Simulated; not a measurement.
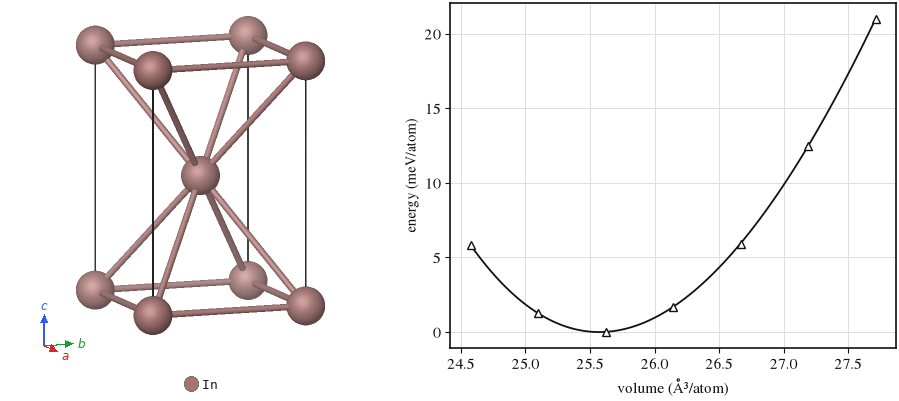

The picture above shows the energy against volume for In, space group I4/mmm (No. 139). The conventional cell is drawn beside the plot.

Structure:
```
CELL_PARAMETERS angstrom
-1.62547 1.62547 2.47370
1.62547 -1.62547 2.47370
1.62547 1.62547 -2.47370
ATOMIC_POSITIONS crystal
In 0.00000 0.00000 0.00000
```

Computed with an electronic-structure code: plane-wave DFT, no spin polarisation; energies at scaled volumes of the given cell, shape and fractions fixed, counted from the fit's minimum, third-order Birch-Murnaghan fit. Level: PBEsol.

- k mesh: 11×11×11
- occupations: Fermi–Dirac
- smearing width: 0.05 eV
- potentials: built-in PAW
- wave cutoff: 420 eV
- density cutoff: 1680 eV

This calculation gives: equilibrium volume 25.57 Å³/atom and bulk modulus 44.3 GPa.

Now the level changes from PBEsol to LDA. Predict the effect.

The equilibrium volume falls from 25.57 to 24.61 Å³/atom (−3.8 %) and the bulk modulus rises from 44.3 to 49.0 GPa (+11 %).

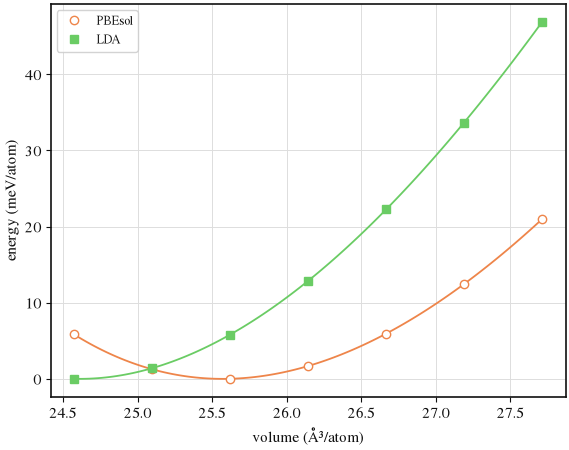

The two results together.

For PBEsol, limits of the calculation: the atomic fractions, and in a volume scan the shape, are frozen while scaling, which makes layered, chain and framework solids too stiff.

For LDA, limits of the calculation: the fit and the printed pressures may not fully agree, or the minimum may lie near the end of the range; the atomic fractions, and in a volume scan the shape, are frozen while scaling, which makes layered, chain and framework solids too stiff.

V0 and the bulk modulus come from third-order Birch–Murnaghan fits.

Wall-clock times: LDA single point (7 runs), 0.48 to 0.63 s each on 2 threads; PBEsol single point (7 runs), 2.6 to 4.1 s each on one thread; LDA equation of state, 3.7 s on 2 threads; PBEsol equation of state, 23 s on one thread. They ran on AMD EPYC 9R45 (Zen 5) or Intel Xeon at 2.3 GHz. This isn't a like-for-like benchmark. The hosts were shared with other jobs. The program was a development build.
